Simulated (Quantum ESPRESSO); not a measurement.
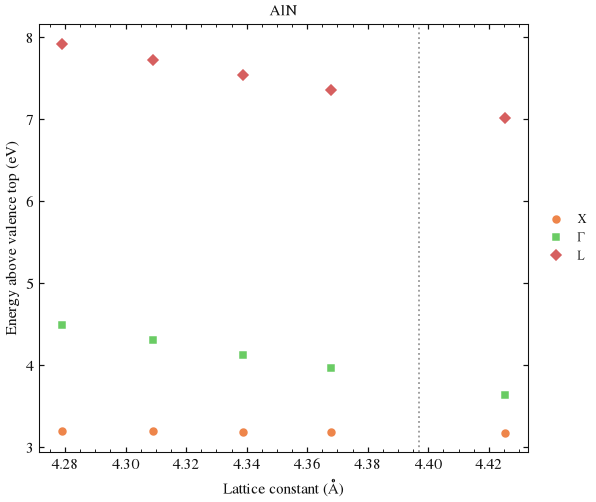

Lowest conduction level at each named k point, counted from the valence-band top at Γ. One run is left out (dotted line).

System: zincblende AlN, space group F-43m (No. 216), 2 atoms in the primitive cell. The cell is scaled uniformly. Level of theory: N12, PseudoDojo 0.4.1 SR PBE standard, no spin polarisation, no spin-orbit coupling, 10×10×10 k mesh, 1143 eV cutoff, Fermi-Dirac smearing of 0.05 eV; code Quantum ESPRESSO 7.5.

| cell | X (eV) | Γ (eV) | L (eV) |
| --- | --- | --- | --- |
| a = 4.279 Å | 3.20 | 4.49 | 7.92 |
| a = 4.309 Å | 3.19 | 4.31 | 7.73 |
| a = 4.339 Å | 3.19 | 4.13 | 7.54 |
| a = 4.368 Å | 3.18 | 3.96 | 7.36 |
| a = 4.425 Å | 3.18 | 3.64 | 7.01 |

### Fill in the row for a = 4.397 Å.

Fits through the other points against the logarithm of the volume give 3.18 eV at X, 3.80 eV at Γ and 7.19 eV at L (straight lines). The run itself gives 3.18, 3.79 and 7.18 eV, within 0.01 eV of the estimates.

### Which of these conduction levels is lowest, and does that change?

The lowest is the one at X, over the whole range, so among these points the gap stays indirect.

### What are the deformation potentials dE/d ln V?

Straight lines against ln V have slopes of −0.2 eV at X, −8.4 eV at Γ and −9.0 eV at L.

The potentials were made for another functional. LDA, GGA and most meta-GGA functionals understate gaps. The usual form of AlN is wurtzite.

Time and hardware: 5 timed runs behind this (N12 single point; inputs of 2 atoms) took 16 to 17 s of wall time each (median 16 s), on one thread of Arm Neoverse V1. Launch command: `OMP_NUM_THREADS=1 pw.x -in pw.in > pw.out`. The hosts were shared, so the times are rough.
